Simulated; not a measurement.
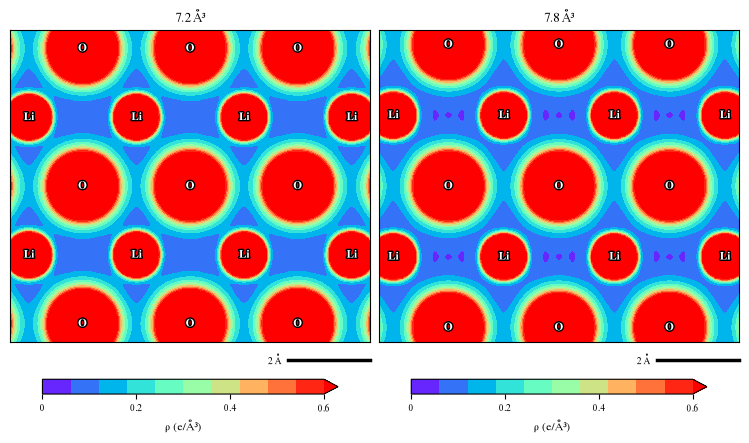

LiO. The valence pseudo-density of cells scaled evenly to different volumes (given per atom above each panel), on the (011̄) plane of each (indices in the axes of the cell below), at one length scale and on one colour scale.

A structure from a database of computed crystals, not necessarily the ambient phase.

Theory: Kohn-Sham DFT of a periodic cell, HSE06, built-in PAW.

In a PAW calculation such maps are meaningful between the atoms, not at the nuclei.

The largest cell:

```
O Li
1.0
     2.68930    0.00000    0.00000
     0.00000    2.68930    0.00000
     0.00000    0.00000    2.14600
O Li
1 1
Direct
  0.50000 0.50000 0.50000
  0.00000 0.00000 0.00000
```

| volume (Å³/atom) | Li–O contact in the plane (Å) | ρ at its midpoint (e/Å³) | pressure (GPa) | 
| --- | --- | --- | --- |
| 7.15 | 2.125 | 0.248 | −1.5 | 
| 7.46 | 2.155 | ? | ? | 
| 7.76 | 2.183 | 0.218 | −8.9 | 

What values belong in the row with question marks?

Answer. Over the known rows ln ρ falls by 2.22 per Å of Li–O distance (the line through the two), which gives 0.232 e/Å³ at 2.155 Å; the calculation gives 0.233 e/Å³. For the pressure, a straight line in volume between the neighbouring rows gives −5.3 GPa; the calculation gives −5.7, lower because pressure rises ever faster on compression.

Time and hardware: 3 timed runs behind this (HSE06 single point; inputs of 2 atoms) took 6.6 to 8.3 s of wall time each, on one NVIDIA H100 GPU, with 2 threads of AMD EPYC 7R13 (Zen 3). The hosts were shared with other jobs. The program was a development build.
